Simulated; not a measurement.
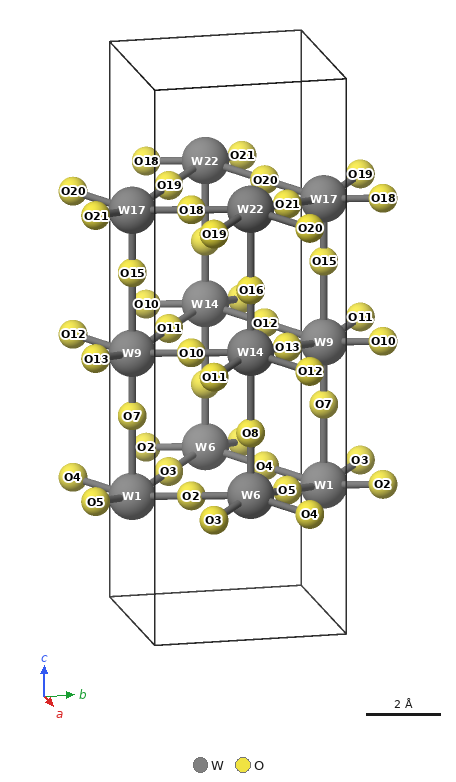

*The structure (ball-and-stick view of the cell of the calculation, with the vacuum cut short, seen slightly off an axis; bonded neighbours outside the cell are drawn too; atoms are numbered from 1 in the order of the input). An atom can appear more than once, as a periodic image.*

Run report: W₃O₈, single-point calculation (part 1 of 2)

The run: single-point calculation of W₃O₈ (slab, 22 atoms in the cell). Method and program: DFT PBE, scalar-relativistic, plane waves, PAW, no spin polarisation.

The structure derives from an entry of the Crystallography Open Database. It belongs to a series of runs on one base structure; here: (0 0 1) slab cut from the bulk. Figures and captions count atoms from 1; the log counts them from 0 in places.

Output
```
Engine: dft, x86_64-unknown-linux-gnu
Pseudopotentials: kind: paw
Pseudopotential: W, paw, valence charge 14, recommended cutoff 420 eV (normal), W.paw
Pseudopotential: O, paw, valence charge 6, recommended cutoff 420 eV (normal), O.paw
Functional definition: PBE
  parameter kappa = 0.804
  parameter beta = 0.06672455060314922
  exchange = pbe_x(kappa = kappa, mu = beta*pi^2/3)
  correlation = pbe_c(beta = beta)
Crystal: 22 atoms, lattice volume = 673.157 Å³
Basis set: ecut = 420 eV, 13103 PW (Γ), exchange–correlation on 72×72×320 points (8 copies of the dense FFT grid, shifted against one another)
Bands: 112, of which v1, the nominal top of the filled ones, is band 90 counted from 1 (89 counted from 0)
Symmetry: 8 space group operations
k-points: 6 of 25
Non-local potential: W, projectors of the file, l = 0: 3, l = 1: 2, l = 2: 2, l = 3: 1
Non-local potential: O, projectors of the file, l = 0: 2, l = 1: 2, l = 2: 1
PAW form: soft (Blöchl's): semilocal exchange-correlation on the pseudo side does not see the compensation charge
PAW one-centre angular grid: W, 590 points (default); XC on 64 Gauss nodes
PAW one-centre angular grid: O, 110 points (default); XC on 64 Gauss nodes
Initial density: superposition of atomic densities (neutral atoms: chi_scale 0, normalization atom), corrected by the library's trained network
Initial wavefunctions: pseudopotential atomic-orbital guess
Functional: x = pbe(κ = 0.804, μ = 0.2195149727645171), c = pbe(β = 0.06672455060314922)
SCF iter   1: F=—  HF=-71388.395595 eV  |F-HF|=—  |Δ(HF+E_count)|=         —  Δρ=6.59e-3  dr2=7.82e-1  ethr=1.77e-3  p=0.000 e·Å  D=8.18e-14 V/Å  ΔV_dip=-0.00 eV  dr2_dipole=5.84e-5  V_vac-E_F(+/−)=3.91/3.91 eV  ⟨swp⟩=6.0  Hψ=2643  notcnv=0  defer=15
efield: sawtooth ramp at fractional position 0.9800 (placed from the atoms, in the widest stretch of the axis that holds none; the zero of the levels goes with the place), width 0.0400; the density the first Hamiltonian is built on has a dipole p = 0.000 e·Å; the dipole correction subtracts the counter field D = 8.18e-14 V/Å, which shifts the + side's vacuum level by -0.00 eV against the − side's; the planar-averaged density in the ramp window peaks in size at 4.2e-5 e/Å³
preconditioner: auto → LDOS  [metal: Δε(μ)=0.021 eV  Ē_g=10.400 eV  σ=0.050 eV  W_gap=0.23  n_scr=112 (ndim 8)  ℏωp=16.4 eV  f_vac=0.543  D(μ)=33.28/eV (n_scr^D=322)  β→1.0]
SCF iter   2: F=—  HF=-71388.366846 eV  |F-HF|=—  |Δ(HF+E_count)|=   2.87e-2  Δρ=3.81e-3  dr2=1.53e-1  ethr=4.35e-4  p=-0.000 e·Å  D=-1.75e-5 V/Å  ΔV_dip=0.00 eV  dr2_dipole=4.27e-5  V_vac-E_F(+/−)=4.04/4.04 eV  ⟨swp⟩=2.0  Hψ=838  notcnv=0  defer=71
SCF iter   3: F=—  HF=-71388.366223 eV  |F-HF|=—  |Δ(HF+E_count)|=   6.22e-4  Δρ=2.72e-3  dr2=6.09e-2  ethr=8.49e-5  p=-0.000 e·Å  D=-4.16e-6 V/Å  ΔV_dip=0.00 eV  dr2_dipole=1.80e-5  V_vac-E_F(+/−)=3.98/3.98 eV  ⟨swp⟩=2.2  Hψ=1070  notcnv=0  defer=73
SCF iter   4: F=—  HF=-71388.360748 eV  |F-HF|=—  |Δ(HF+E_count)|=   5.48e-3  Δρ=1.48e-3  dr2=2.76e-2  ethr=3.38e-5  p=-0.000 e·Å  D=-1.52e-6 V/Å  ΔV_dip=0.00 eV  dr2_dipole=7.59e-6  V_vac-E_F(+/−)=4.00/4.00 eV  ⟨swp⟩=2.0  Hψ=957  notcnv=0  defer=73
SCF iter   5: F=—  HF=-71388.358432 eV  |F-HF|=—  |Δ(HF+E_count)|=   2.32e-3  Δρ=6.45e-4  dr2=1.20e-2  ethr=1.54e-5  p=-0.000 e·Å  D=-2.04e-6 V/Å  ΔV_dip=0.00 eV  dr2_dipole=2.04e-8  V_vac-E_F(+/−)=4.00/4.00 eV  ⟨swp⟩=2.0  Hψ=820  notcnv=0  defer=73
SCF iter   6: F=—  HF=-71388.357479 eV  |F-HF|=—  |Δ(HF+E_count)|=   9.53e-4  Δρ=4.20e-4  dr2=4.75e-3  ethr=6.68e-6  p=-0.000 e·Å  D=-1.81e-6 V/Å  ΔV_dip=0.00 eV  dr2_dipole=4.88e-6  V_vac-E_F(+/−)=3.99/3.99 eV  ⟨swp⟩=1.3  Hψ=601  notcnv=0  defer=73
SCF iter   7: F=—  HF=-71388.356792 eV  |F-HF|=—  |Δ(HF+E_count)|=   6.87e-4  Δρ=3.75e-4  dr2=1.03e-3  ethr=2.64e-6  p=-0.000 e·Å  D=-3.40e-6 V/Å  ΔV_dip=0.00 eV  dr2_dipole=4.29e-6  V_vac-E_F(+/−)=3.96/3.96 eV  ⟨swp⟩=2.0  Hψ=910  notcnv=0  defer=73
SCF iter   8: F=—  HF=-71388.356701 eV  |F-HF|=—  |Δ(HF+E_count)|=   9.11e-5  Δρ=2.34e-4  dr2=3.39e-4  ethr=5.75e-7  p=-0.000 e·Å  D=-2.09e-6 V/Å  ΔV_dip=0.00 eV  dr2_dipole=2.29e-7  V_vac-E_F(+/−)=3.95/3.95 eV  ⟨swp⟩=2.0  Hψ=1027  notcnv=0  defer=73
SCF iter   9: F=—  HF=-71388.356741 eV  |F-HF|=—  |Δ(HF+E_count)|=   3.94e-5  Δρ=1.81e-4  dr2=2.20e-4  ethr=1.88e-7  p=-0.000 e·Å  D=-1.44e-6 V/Å  ΔV_dip=0.00 eV  dr2_dipole=5.68e-8  V_vac-E_F(+/−)=3.95/3.95 eV  ⟨swp⟩=2.0  Hψ=882  notcnv=0  defer=73
SCF iter  10: F=—  HF=-71388.356737 eV  |F-HF|=—  |Δ(HF+E_count)|=   3.34e-6  Δρ=1.38e-4  dr2=1.33e-4  ethr=1.22e-7  p=-0.000 e·Å  D=-6.41e-7 V/Å  ΔV_dip=0.00 eV  dr2_dipole=1.62e-9  V_vac-E_F(+/−)=3.94/3.94 eV  ⟨swp⟩=2.0  Hψ=669  notcnv=0  defer=73
SCF iter  11: F=—  HF=-71388.356771 eV  |F-HF|=—  |Δ(HF+E_count)|=   3.41e-5  Δρ=9.08e-5  dr2=9.78e-5  ethr=7.37e-8  p=0.000 e·Å  D=9.63e-8 V/Å  ΔV_dip=-0.00 eV  dr2_dipole=6.20e-11  V_vac-E_F(+/−)=3.94/3.94 eV  ⟨swp⟩=1.8  Hψ=768  notcnv=0  defer=73
SCF iter  12: F=—  HF=-71388.355802 eV  |F-HF|=—  |Δ(HF+E_count)|=   9.70e-4  Δρ=4.13e-5  dr2=5.39e-5  ethr=5.44e-8  p=0.000 e·Å  D=4.88e-7 V/Å  ΔV_dip=-0.00 eV  dr2_dipole=2.48e-8  V_vac-E_F(+/−)=3.94/3.94 eV  ⟨swp⟩=2.0  Hψ=984  notcnv=0  defer=73
SCF iter  13: F=—  HF=-71388.355799 eV  |F-HF|=—  |Δ(HF+E_count)|=   2.74e-6  Δρ=3.02e-5  dr2=1.91e-5  ethr=2.99e-8  p=0.000 e·Å  D=3.88e-7 V/Å  ΔV_dip=-0.00 eV  dr2_dipole=7.14e-8  V_vac-E_F(+/−)=3.94/3.94 eV  ⟨swp⟩=1.3  Hψ=601  notcnv=0  defer=73
SCF iter  14: F=—  HF=-71388.355799 eV  |F-HF|=—  |Δ(HF+E_count)|=   1.73e-8  Δρ=2.01e-5  dr2=7.33e-6  ethr=1.06e-8  p=0.000 e·Å  D=1.41e-7 V/Å  ΔV_dip=-0.00 eV  dr2_dipole=9.50e-7  V_vac-E_F(+/−)=3.94/3.94 eV  ⟨swp⟩=1.8  Hψ=610  notcnv=0  defer=73
SCF iter  15: F=—  HF=-71388.355798 eV  |F-HF|=—  |Δ(HF+E_count)|=   5.49e-7  Δρ=1.41e-5  dr2=1.93e-6  ethr=4.07e-9  p=0.000 e·Å  D=3.04e-7 V/Å  ΔV_dip=-0.00 eV  dr2_dipole=1.52e-7  V_vac-E_F(+/−)=3.94/3.94 eV  ⟨swp⟩=2.0  Hψ=910  notcnv=0  defer=73
SCF iter  16: F=—  HF=-71388.355799 eV  |F-HF|=—  |Δ(HF+E_count)|=   3.11e-7  Δρ=4.01e-6  dr2=1.47e-7  ethr=1.07e-9  p=0.000 e·Å  D=8.79e-8 V/Å  ΔV_dip=-0.00 eV  dr2_dipole=5.91e-10  V_vac-E_F(+/−)=3.94/3.94 eV  ⟨swp⟩=2.0  Hψ=611  notcnv=0  defer=73
SCF iter  17: F=-71388.355799 eV  HF=-71388.355799 eV  |F-HF|=1.48e-8  |Δ(HF+E_count)|=   5.08e-9  Δρ=2.18e-6  dr2=4.07e-8  ethr=5.56e-11  p=0.000 e·Å  D=5.39e-8 V/Å  ΔV_dip=-0.00 eV  dr2_dipole=1.23e-10  V_vac-E_F(+/−)=3.94/3.94 eV  ⟨swp⟩=17.0  Hψ=5229  notcnv=0
SCF 1 converged in 17 iterations: F = -71388.355799 eV  dr2 = 4.07e-8
  greatest PAW one-centre occupation: 1.000 electrons in one spin orbital (limit 2), on the W atom at site 13 (counted from 0), in its partial waves of l = 0
```

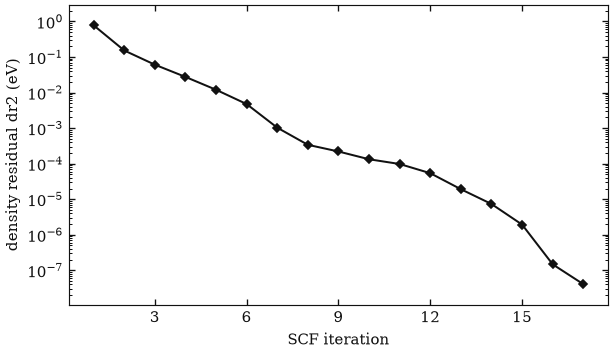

*Convergence of the self-consistent field: density residual dr2 against the SCF iteration.*

The residual falls at every step.

```
WARN: The output density's exchange-correlation potential varies sharply where the density is thin. Do not read a vacuum level from v_tot or v_xc, or from such a field of the output density. On a cell that repeats whose density bears no net charge and no dipole along the vacuum's axis use v_es (v_loc + v_h of the components); under efield.dipole_correction with no amplitude use v_es + v_field, which holds any external_charges[].barrier, or the levels of the report's work_function block, which leave it out; under a non-zero efield.amplitude the vacuum is tilted and has no level; on a cell that repeats and bears such a dipole with no correction it is tilted too, and efield.dipole_correction with no amplitude gives each side of its ramp a level where efield: is served; in a cell that repeats whose density bears a net charge (total_charge, or a fill off its count) it is curved and has none; of a slab under crystal.periodic whose density bears no net charge use v_es, which has a level on each side, short of where the two are joined; of another it falls or rises all the way out and has none; of a slab beside external_charges read slab_vacuum_level instead, which it has where they leave it neutral. The grid or the basis barely resolves most such structure, and the values can differ between equally converged runs; as a rule a tighter scf.convergence.dr2_threshold does not remove it. Where the density itself ripples (under the LDA too) a higher basis.ecutwfc lessens it. The files hold the spikes' plane waves up to the density's cutoff. Files: v_tot_of_output_density and the like, and their columns of v_z.tsv (output.write_potential); v_xc_of_output_density and the like, and their columns of v_comp_z.tsv (output.write_potential_components). Measured: with its Gaussian average of σ = 0.25 Å subtracted twice, the exchange-correlation potential is over 0.1 eV at 2314 of the grid points where the equally averaged density (valence and model cores) is under 1e-3 e/Å³, and 0.457 eV at the most among them, at an averaged density of 2.1e-7 e/Å³. The input density's (outcome.potential() and, of a run that writes arrays, v_tot and v_xc) is over 0.1 eV, so measured, at 246 points of its own thin density, 0.304 eV at the most. See output.write_potential in the manual, Limitations
SCF converged after 17 iterations
Free energy (F): -71388.355799 eV
Harris-Foulkes:  -71388.355799 eV  (|F-HF|=1.48e-8)
Internal energy: -71388.310707 eV  (E = F + TS)
E sigma→0 (E₀):  -71388.333253 eV
Entropy (-TS):   -0.045091 eV (-2.050 meV/atom)
Fermi energy:    1.751419 eV
Dipole field:    D = -0.000008 V/Å  (p = -0.000030 e·Å, saw-weighted, corrected)
Work function:   Φ+ = 3.9421 eV   Φ− = 3.9418 eV
Levels:          The Fermi level and band energies are counted from a zero that moves with the ramp; work functions are not
--- Per-component energies (eV) ---
  E_band       = -3150.928706
  E_kinetic    = 5459.499689
  E_local      = -130760.966427  (includes V_loc(G=0)·N_el)
  E_nonlocal   = 761.618521
  E_hartree    = 62803.172884
  E_xc         = -2756.910425
  E_vxc        = -2903.967627  (∫ρ·V_xc dr)
  E_paw        = -53898.767190  (= ΣΔE_a)
  E_vpaw       = -1313.513022  (= ΣTr[D̂ρ^β])
  E_aug_tail   = 0.038835  (compensation charges beyond the density's cutoff)
  E_efield     = 0.000000  (sawtooth field / dipole correction)
  E_vefield    = 0.000000  (∫n·V_field dr)
  E_ewald      = 47004.003404
  E_smearing   = -0.045091  (= −TS)
  E_closure    = 0.000000  (closes the sum)
  Σ components = -71388.355799   (vs F -71388.355799, Δ=0.00e0)
--- Forces (eV/Å), atoms counted from 1 ---
  atom   1  W     -0.00000000     0.00000000     3.39146448
  atom   2  O     -0.35032282    -0.35032282    -1.34361614
  atom   3  O      0.35032282    -0.35032282    -1.34361614
  atom   4  O      0.35032282     0.35032282    -1.34361614
  atom   5  O     -0.35032282     0.35032282    -1.34361614
  atom   6  W      0.00000000     0.00000000     2.70462008
  atom   7  O     -0.00000000     0.00000000    -0.85797492
  atom   8  O     -0.00000000     0.00000000    -0.49623047
  atom   9  W      0.00000000     0.00000000     0.50218971
  atom  10  O     -0.00000041    -0.00000041    -0.00000021
  atom  11  O      0.00000041    -0.00000041    -0.00000021
  atom  12  O      0.00000041     0.00000041    -0.00000021
  atom  13  O     -0.00000041     0.00000041    -0.00000021
  atom  14  W      0.00000000     0.00000000    -0.50218510
  atom  15  O     -0.00000000     0.00000000     0.49622591
  atom  16  O     -0.00000000     0.00000000     0.85796532
  atom  17  W      0.00000000     0.00000000    -2.70461487
  atom  18  O      0.35032286     0.35032286     1.34361606
  atom  19  O     -0.35032286     0.35032286     1.34361606
  atom  20  O     -0.35032286    -0.35032286     1.34361606
  atom  21  O      0.35032286    -0.35032286     1.34361606
  atom  22  W      0.00000000     0.00000000    -3.39145320
  max |Σ_I F_I| component: 5.77e-6 eV/Å
--- Stress (GPa, compression-positive) ---
       -0.496763       0.000000       0.000000
        0.000000      -0.496763       0.000000
        0.000000       0.000000      -0.238297
  P = ⅓ Tr σ = -0.4106 GPa (-4.106 kbar)
--- Band table (eV; the first three rows and the last of 6) ---
```

The PBE single point behind this (22 atoms in its input) needed 23 s of wall time on 2 threads of Intel Xeon 6975P-C (Granite Rapids), with a peak memory of 1.3 GiB. The command was `dft run input.yaml --threads 2 --pin off --max-ram 5120MiB --backend cpu --events-out ev --progress --plain --runs-dir out`. The host was shared, so the time is rough. The program was a development build.
